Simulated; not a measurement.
**Geometry relaxation, with input and output: Ta4C (part 2 of 2)**

The same run, continued: Ta4C (slab, 5 atoms in the cell); DFT PBE, scalar-relativistic, plane waves, PAW, PAW set soft_1, no spin polarisation; cutoff 420 eV, 8×8×1 k-mesh, Gaussian smearing of 0.1 eV. The structure derives from an entry of the Crystallography Open Database. The input holds or restrains some coordinates.

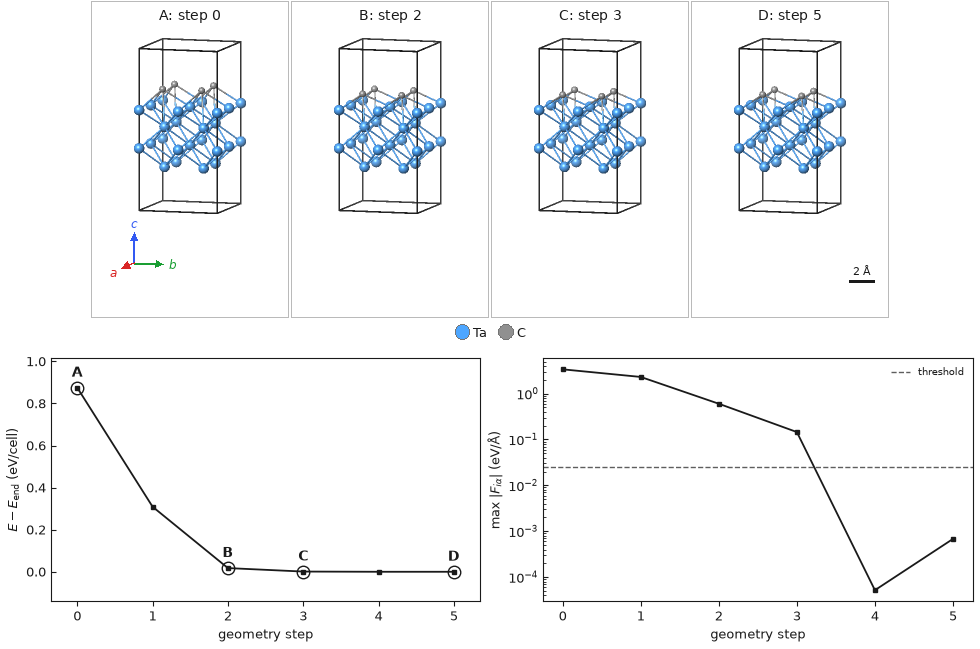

*Frames of the restrained relaxation (ball-and-stick view of the 2 × 2 repeat of the cell, with the vacuum cut short, seen slightly off an axis) above the curves, on which the letters mark them (the first geometry is step 0 here and step 1 in the log).*

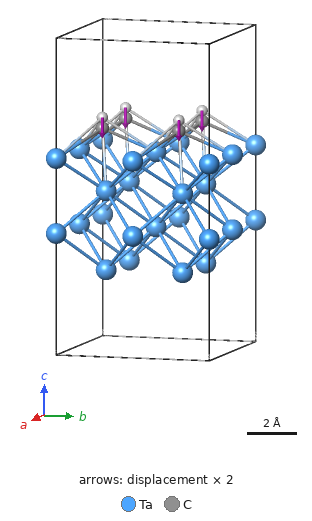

*Start (faint) and end (solid) with the displacements as pink arrows, magnified 2 times (ball-and-stick view of the 2 × 2 repeat of the cell, with the vacuum cut short, seen slightly off an axis).*

The energy falls by 0.875 eV per cell of the calculation in 5 geometry steps. Largest force component left free by the constraints: 3.4 eV/Å at the start, 0.00068 eV/Å at the end. The atom that moves furthest is C5 (0.45 Å). Ta stays in place. The cell doesn't change. Among the contacts that change: Ta3–C5 3.096 → 2.672 Å, Ta4–C5 2.090 → 1.806 Å. Among the angles that change: Ta4–C5–Ta4 87.6° → 101.3°, Ta3–C5–Ta4 61.3° → 74.0°, Ta4–C5–Ta4 107.5° → 119.9°. (Atoms are counted from 1 in the order of the input.)

```
WARN: The input density's exchange-correlation potential varies sharply where the density is thin. Do not read a vacuum level from v_tot or v_xc, or from such a field of the output density. On a cell that repeats whose density bears no net charge and no dipole along the vacuum's axis use v_es (v_loc + v_h of the components); under efield.dipole_correction with no amplitude use v_es + v_field, which holds any external_charges[].barrier, or the levels of the report's work_function block, which leave it out; under a non-zero efield.amplitude the vacuum is tilted and has no level; on a cell that repeats and bears such a dipole with no correction it is tilted too, and efield.dipole_correction with no amplitude gives each side of its ramp a level where efield: is served; in a cell that repeats whose density bears a net charge (total_charge, or a fill off its count) it is curved and has none; of a slab under crystal.periodic whose density bears no net charge use v_es, which has a level on each side, short of where the two are joined; of another it falls or rises all the way out and has none; of a slab beside external_charges read slab_vacuum_level instead, which it has where they leave it neutral. The grid or the basis barely resolves most such structure, and the values can differ between equally converged runs; as a rule a tighter scf.convergence.dr2_threshold does not remove it. Where the density itself ripples (under the LDA too) a higher basis.ecutwfc lessens it. The files hold the spikes' plane waves up to the density's cutoff. Files: v_tot and the like, and their columns of v_z.tsv (output.write_potential); v_xc and the like, and their columns of v_comp_z.tsv (output.write_potential_components); where files of the output density stand in their place, no point of their own thin density is over the threshold below, and this is of outcome.potential() and, of a run that writes arrays (npy), the arrays of these names. Measured: with its Gaussian average of σ = 0.25 Å subtracted twice, the exchange-correlation potential is over 0.1 eV at 257 of the grid points where the equally averaged density (valence and model cores) is under 1e-3 e/Å³, and 0.187 eV at the most among them, at an averaged density of 3.2e-7 e/Å³. See output.write_potential in the manual, Limitations
SCF converged after 2 iterations
Free energy (F): -39978.358149 eV
Harris-Foulkes:  -39978.358149 eV  (|F-HF|=9.24e-9)
Internal energy: -39978.336226 eV  (E = F + TS)
E sigma→0 (E₀):  -39978.347188 eV
Entropy (-TS):   -0.021923 eV (-4.385 meV/atom)
Fermi energy:    3.225908 eV
Dipole field:    D = -0.097745 V/Å  (p = -0.120789 e·Å, saw-weighted, corrected)
Work function:   Φ+ = 5.9949 eV   Φ− = 4.0107 eV
Levels:          The Fermi level and band energies are counted from a zero that moves with the ramp; work functions are not
--- Per-component energies (eV) ---
  E_band       = -1248.110134
  E_kinetic    = 1649.516457
  E_local      = -40587.556281  (includes V_loc(G=0)·N_el)
  E_nonlocal   = -18.120505
  E_hartree    = 19557.239413
  E_xc         = -1326.597421
  E_vxc        = -985.073915  (∫ρ·V_xc dr)
  E_paw        = -33317.791443  (= ΣΔE_a)
  E_vpaw       = -418.890922  (= ΣTr[D̂ρ^β])
  E_aug_tail   = 0.000382  (compensation charges beyond the density's cutoff)
  E_efield     = 0.005903  (sawtooth field / dipole correction)
  E_vefield    = -2.439132  (∫n·V_field dr)
  E_ewald      = 14064.967268
  E_smearing   = -0.021923  (= −TS)
  E_closure    = 0.000000  (closes the sum)
  Σ components = -39978.358149   (vs F -39978.358149, Δ=0.00e0)
--- Forces (eV/Å), atoms counted from 1 ---
  atom   1  Ta     0.06466124     0.02381605     1.28044508
  atom   2  Ta     0.01054076     0.00115655    -1.11514537
  atom   3  Ta    -0.30836097    -0.08659930    -1.67976173
  atom   4  Ta    -2.44248469    -4.12538136     1.51508230
  atom   5  C      2.67561635     4.18701351    -0.00068102
  max |Σ_I F_I| component: 6.07e-5 eV/Å
--- Band table (eV; the first three rows and the last of 34) ---
  k-point 0: bands = ["-65.0852", "-64.1595", "-64.0944", "-63.9739", "-31.6212", "-31.4564", "-31.4331", "-30.9801", "-30.9174", "-30.8620", "-30.7426", "-30.5604", "-30.5255", "-30.3377", "-30.2024", "-30.1381", "-7.0785", "-3.7165", "-1.3648", "-0.9289", "-0.4921", "0.1490", "0.3675", "1.3607", "2.4206", "3.1158", "3.5733", "3.6236", "3.7596", "3.9197", "4.2177", "4.8832", "5.0239", "5.0686"]
  k-point 1: bands = ["-65.0839", "-64.1528", "-64.0929", "-63.9792", "-31.6255", "-31.4867", "-31.4288", "-31.0234", "-30.9303", "-30.8757", "-30.7026", "-30.5710", "-30.5376", "-30.3106", "-30.2230", "-30.1600", "-6.8942", "-3.4682", "-1.3277", "-0.7317", "-0.3040", "0.1703", "0.5474", "1.3108", "2.3676", "2.9506", "3.1119", "3.3466", "3.6759", "3.9221", "4.2372", "4.6735", "5.3767", "5.5610"]
  k-point 2: bands = ["-65.0808", "-64.1353", "-64.0883", "-63.9944", "-31.6388", "-31.5638", "-31.4098", "-31.1212", "-31.0028", "-30.8149", "-30.6834", "-30.5744", "-30.5412", "-30.3099", "-30.2570", "-30.1919", "-6.4535", "-2.8033", "-1.3207", "-0.3822", "-0.0733", "0.2452", "1.1959", "1.5466", "2.2815", "2.5193", "2.6868", "2.9234", "3.3753", "3.9063", "4.3415", "4.4910", "5.2467", "5.5135"]
  k-point 33: bands = ["-65.0698", "-64.1019", "-64.0573", "-64.0270", "-31.6651", "-31.6450", "-31.5513", "-31.2789", "-31.1650", "-30.7519", "-30.7126", "-30.6780", "-30.6589", "-30.5457", "-30.2433", "-30.1694", "-5.6969", "-0.9952", "-0.5318", "0.2664", "0.6132", "1.2582", "1.3797", "1.4180", "1.7418", "1.9801", "2.5386", "3.0094", "3.4393", "5.1850", "5.3249", "5.3793", "5.6913", "6.9535"]
--- Relaxed structure (6 steps of the walk, 6 accepted, 0 SCFs on fresh bases) ---
  F+E_penalty+E_count = -39978.35814893 eV   max|allowed force component| = 6.810e-4 eV/Å
  atoms:
    - { symbol: Ta, position: [0.5, 0.5, 0.1970476764] }
    - { symbol: Ta, position: [0.0, 0.0, 0.2787970215999999] }
    - { symbol: Ta, position: [0.5, 0.5, 0.35991390239999993] }
    - { symbol: Ta, position: [0.0, 0.0, 0.4334879304] }
    - { symbol: C, position: [0.25, 0.37499999999999994, 0.48334581082195904] }
```

Trajectory as extended XYZ (Å, eV, eV/Å), 6 frames, from step=1 to step=6
```
5
Lattice="3.3190 0.0000 0.0000 0.0000 3.3190 0.0000 0.0000 0.0000 20.2997" Properties=species:S:1:pos:R:3:forces:R:3 step=1 energy=-39977.48333
Ta    1.6595    1.6595    4.0000    0.0564   0.0190   1.1435
Ta    0.0000    0.0000    5.6595    0.0090   0.0356  -1.1675
Ta    1.6595    1.6595    7.3061   -0.1705  -0.0387  -1.1894
Ta    0.0000    0.0000    8.7997    0.1680  -0.5917   4.5942
C     0.8297    1.2446   10.2597   -0.0625   0.5762  -3.3800
5
Lattice="3.3190 0.0000 0.0000 0.0000 3.3190 0.0000 0.0000 0.0000 20.2997" Properties=species:S:1:pos:R:3:forces:R:3 step=2 energy=-39978.04904
Ta    1.6595    1.6595    4.0000    0.0665   0.0205   1.2068
Ta    0.0000    0.0000    5.6595   -0.0075   0.0190  -1.1665
Ta    1.6595    1.6595    7.3061   -0.2137  -0.0352  -1.3695
Ta    0.0000    0.0000    8.7997   -0.5508  -1.6327   3.6356
C     0.8297    1.2446   10.0647    0.7064   1.6292  -2.3072
5
Lattice="3.3190 0.0000 0.0000 0.0000 3.3190 0.0000 0.0000 0.0000 20.2997" Properties=species:S:1:pos:R:3:forces:R:3 step=3 energy=-39978.34058
Ta    1.6595    1.6595    4.0000    0.0667   0.0232   1.2664
Ta    0.0000    0.0000    5.6595    0.0001   0.0026  -1.1264
Ta    1.6595    1.6595    7.3061   -0.2815  -0.0756  -1.6050
Ta    0.0000    0.0000    8.7997   -1.8919  -3.3937   2.0670
C     0.8297    1.2446    9.8697    2.1089   3.4458  -0.6013
5
Lattice="3.3190 0.0000 0.0000 0.0000 3.3190 0.0000 0.0000 0.0000 20.2997" Properties=species:S:1:pos:R:3:forces:R:3 step=4 energy=-39978.35715
Ta    1.6595    1.6595    4.0000    0.0640   0.0238   1.2833
Ta    0.0000    0.0000    5.6595    0.0137   0.0014  -1.1135
Ta    1.6595    1.6595    7.3061   -0.3157  -0.0892  -1.6979
Ta    0.0000    0.0000    8.7997   -2.5829  -4.3136   1.3828
C     0.8297    1.2446    9.7981    2.8216   4.3783   0.1453
5
Lattice="3.3190 0.0000 0.0000 0.0000 3.3190 0.0000 0.0000 0.0000 20.2997" Properties=species:S:1:pos:R:3:forces:R:3 step=5 energy=-39978.35815
Ta    1.6595    1.6595    4.0000    0.0647   0.0238   1.2804
Ta    0.0000    0.0000    5.6595    0.0106   0.0012  -1.1153
Ta    1.6595    1.6595    7.3061   -0.3084  -0.0866  -1.6798
Ta    0.0000    0.0000    8.7997   -2.4430  -4.1259   1.5143
C     0.8297    1.2446    9.8118    2.6758   4.1871   0.0001
5
Lattice="3.3190 0.0000 0.0000 0.0000 3.3190 0.0000 0.0000 0.0000 20.2997" Properties=species:S:1:pos:R:3:forces:R:3 step=6 energy=-39978.35815
Ta    1.6595    1.6595    4.0000    0.0647   0.0238   1.2804
Ta    0.0000    0.0000    5.6595    0.0105   0.0012  -1.1151
Ta    1.6595    1.6595    7.3061   -0.3084  -0.0866  -1.6798
Ta    0.0000    0.0000    8.7997   -2.4425  -4.1254   1.5151
C     0.8297    1.2446    9.8118    2.6756   4.1870  -0.0007
```

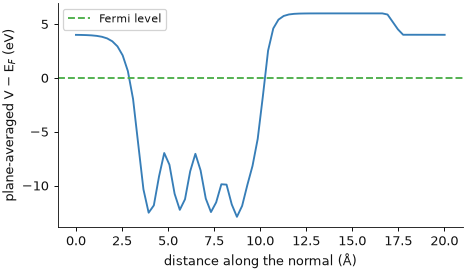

*Plane average of the electrostatic potential energy of an electron across the cell, from the Fermi level.*

The vacuum level lies 5.99 eV above the Fermi level on the upper side and 4.01 eV on the lower.

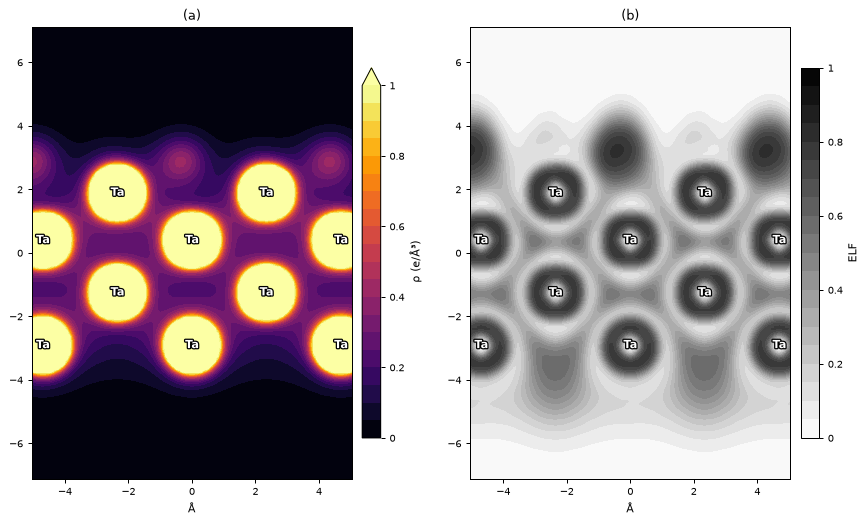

*(a) valence pseudo-density; (b) electron localisation function on the (110) plane of the calculation cell, a cut from vacuum to vacuum.*

Atoms in the plane: Ta. Ta–Ta (2.78 Å): ρ at the midpoint is about 0.35 e/Å³; the ELF is about 0.35 at the midpoint; no localised pair between them. Ta–Ta (2.87 Å): ρ at the midpoint is about 0.31 e/Å³; the ELF is about 0.35 at the midpoint (no localised pair between them). The density dies away to nearly zero in the vacuum. The strong features right at Ta lie inside the PAW spheres (semicore, d or f shells) and say nothing about bonding. In a PAW calculation such maps are meaningful between the atoms, not at the nuclei.

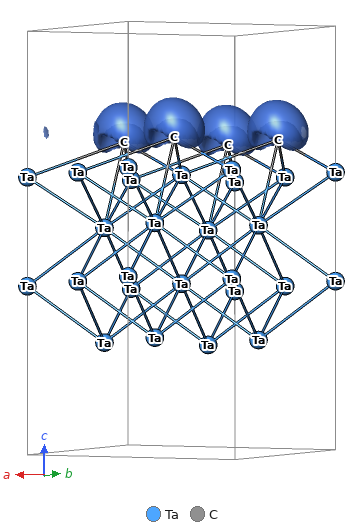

*Isosurface of the electron localisation function at 0.8 (blue), seen at an oblique angle. Only the valence region is drawn (cores and ρ < 0.01 e/Å³ removed). Sticks mark near contacts.*

Along the contacts the grid gives the following. Ta–C (1.81 Å): the ELF peaks at about 0.75 in the valence shell of C, 0.6 Å from its nucleus, and drops to about 0.50 between the two atoms. Ta–Ta (2.78 Å): the ELF is about 0.30 at the midpoint (no shared electron pair).

The run was set up as follows.

Input file
```yaml
crystal:
  lattice:
    - [3.3189671336, 0.0, 0.0]
    - [0.0, 3.3189671336, 0.0]
    - [0.0, 0.0, 20.2996557667]
  atoms:
    - { symbol: Ta, position: [0.5, 0.5, 0.1970476764] }
    - { symbol: Ta, position: [0.0, 0.0, 0.2787970216] }
    - { symbol: Ta, position: [0.5, 0.5, 0.3599139024] }
    - { symbol: Ta, position: [0.0, 0.0, 0.4334879304] }
    - { symbol: C, position: [0.25, 0.375, 0.5054103323] }
basis:
  ecutwfc: 420
kpoints:
  mp_grid: { grid: [8, 8, 1] }
hamiltonian:
  xc: pbe
  pseudopotentials: { kind: paw, paw: { folder: soft_1 } }
scf:
  occupations: { method: gaussian, width: 0.1 }
output:
  forces: true
  eigenvalues: true
  write_density: true
  write_potential: true
  elf: true
  volumetric_format: npy
relax:
  adjacent_minimum: "off"
  f_tol: 0.025
  max_steps: 16
  constraints: [{ sites: [0, 1, 2, 3] }, { sites: [4], fix: xy }]
efield:
  axis: 3
  dipole_correction: true
  ramp_width: 0.04
```

Launched with:
```bash
dft run input.yaml --threads 1 --pin off --max-ram 3072MiB --backend cpu --events-out ev --progress --plain --runs-dir out
```

Results in brief

- outcome: converged under the restraints of the input
- electrons treated: 56
- free energy: −39978.3581 eV
- work function, top face: 5.99 eV
- work function, bottom face: 4.01 eV
- Fermi energy: 3.226 eV
- gap on the k-point mesh: none (metallic)
- final volume: 223.61 Å³
- work function (upper face): 5.99 eV
- largest force (length of the vector) at the end, held atoms and coordinates included: 5.028 eV/Å
- hardware: 1 thread of Arm Neoverse V1, 24 GiB of memory available, shared host
- wall time: 3 min
- peak memory: 0.5 GiB

Notes

Notes on the run: the exchange-correlation potential is rough where the density is thin. Spin–orbit coupling is left out, which matters for Ta.
